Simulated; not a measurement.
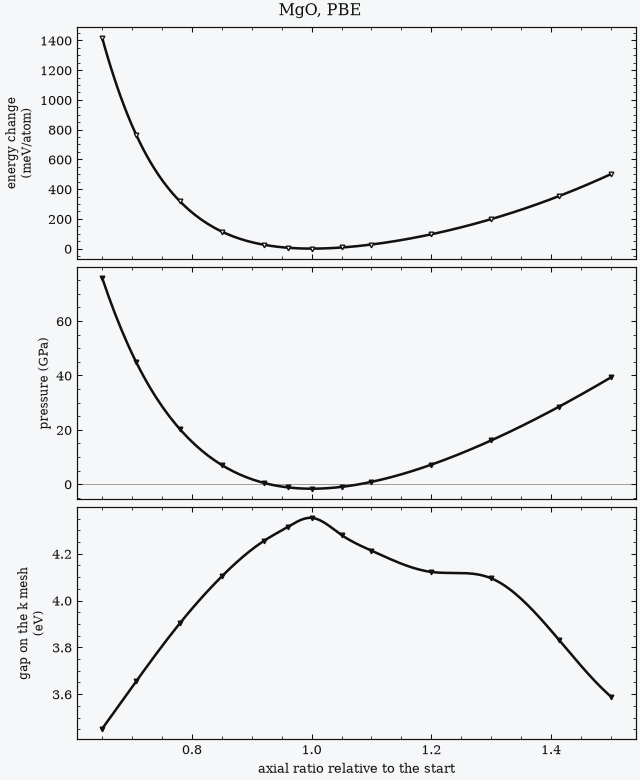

The figure shows the energy change, pressure and gap on the k mesh against relative axial ratio for MgO, space group Fm-3m (No. 225).

Starting cell:
```xyz
2
Lattice="0.0000 2.1351 2.1351 2.1351 0.0000 2.1351 2.1351 2.1351 0.0000" Properties=species:S:1:pos:R:3 pbc="T T T"
Mg    0.0000    0.0000    0.0000
O     2.1351    2.1351    2.1351
```

Calculation: deformation of a crystal at fixed volume, lengths along the axis scaled against those across it, fractional coordinates fixed, by plane-wave density functional theory with PAW datasets, free energies less that of the undisturbed cell, pressure positive in compression; scalar-relativistic. Level: PBE, no spin polarisation.

wave cutoff 420 eV; k mesh 10×10×10; occupations Gaussian; smearing width 0.05 eV; k shift (0, 0, 0) (mesh steps); start as given; path tetragonal; axis direction (0, 0, 1) (Cartesian unit vector).

### Where does the curve of the energy change have its lowest point?

The lowest computed point is at relative axial ratio 1.000 (0 meV/atom).

### What does the pressure do across the range?

It goes from 76.0 GPa at relative axial ratio 0.650 to 39.3 GPa at 1.500, not monotonically, with a low of −1.7 GPa at 1.000, and changes sign near 0.93 and 1.08.

Keep in mind: reference crystal is not relaxed.

Time and hardware: 13 of the runs behind this (PBE single point; inputs of 2 atoms) took 0.8 to 1.4 s of wall time each (median 1 s), on one thread of Intel Xeon Platinum 8488C (Sapphire Rapids). Launch command: `dft run input.yaml --threads 1 --pin off --max-ram 2560MiB --backend cpu --events-out ev --progress --plain --runs-dir out`. The hosts were shared, and the program was a development build.
